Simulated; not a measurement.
System: GaN, space group P6_3mc (No. 186).

Structure:
```
CELL_PARAMETERS angstrom
3.21843 0.00000 0.00000
-1.60921 2.78724 0.00000
0.00000 0.00000 5.24303
ATOMIC_POSITIONS crystal
Ga 0.33333 0.66667 0.99913
Ga 0.66667 0.33333 0.49913
N 0.33333 0.66667 0.37587
N 0.66667 0.33333 0.87587
```

Displacement pattern for amplitude 1 (x, y, z for each atom, in the order of the cell):
```csv
atom,x,y,z
Ga1,-1.00,0.00,0.00
Ga2,1.00,0.00,0.00
N3,0.80,0.00,0.00
N4,-0.80,0.00,0.00
```

Method: a normal mode of the cell frozen into a crystal at growing amplitude, by plane-wave density functional theory with PAW datasets, free energies less that of the undisturbed cell; scalar-relativistic. Level: PBE, no spin polarisation.

wave cutoff 420 eV; k mesh 12×12×6; occupations Gaussian; smearing width 0.05 eV; k shift (0, 0, 0) (mesh steps); start relaxed.

The points at mode amplitude −0.15, −0.05, 0.1 and 0.2 follow from computed ones by symmetry.

What does the calculation give for the energy change against mode amplitude? The mode amplitude takes the values −0.200, −0.150, −0.100, −0.050, 0.000, 0.025, 0.050, 0.075, 0.100, 0.125, 0.150, 0.175, 0.200 Å.

The energy rises on both sides of the starting structure, which is therefore the lowest of these points. The energy change is 217.2 meV/cell at mode amplitude −0.200 Å and 217.2 meV/cell at 0.200 Å; the lowest computed point is at mode amplitude 0.000 Å (0.0 meV/cell), and no other minimum shows. The harmonic force constant k (E = k x²/2 near the start) is 10.7 eV/Å². The phonon wavenumber is 136 cm⁻¹.

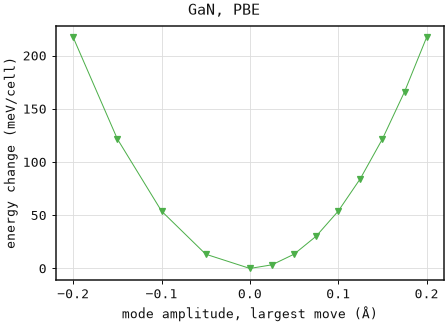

Timing: 9 of the runs behind this (PBE single point; inputs of 4 atoms) needed 2.7 to 14 s of wall time each (median 10 s), on 2 threads of AMD EPYC 9R45 (Zen 5) or Arm Neoverse V2. Launch command: `dft run input.yaml --threads 2 --pin off --max-ram 5120MiB --backend cpu --events-out ev --progress --plain --runs-dir out`. The hosts were shared, so the times are rough. The program was a development build.
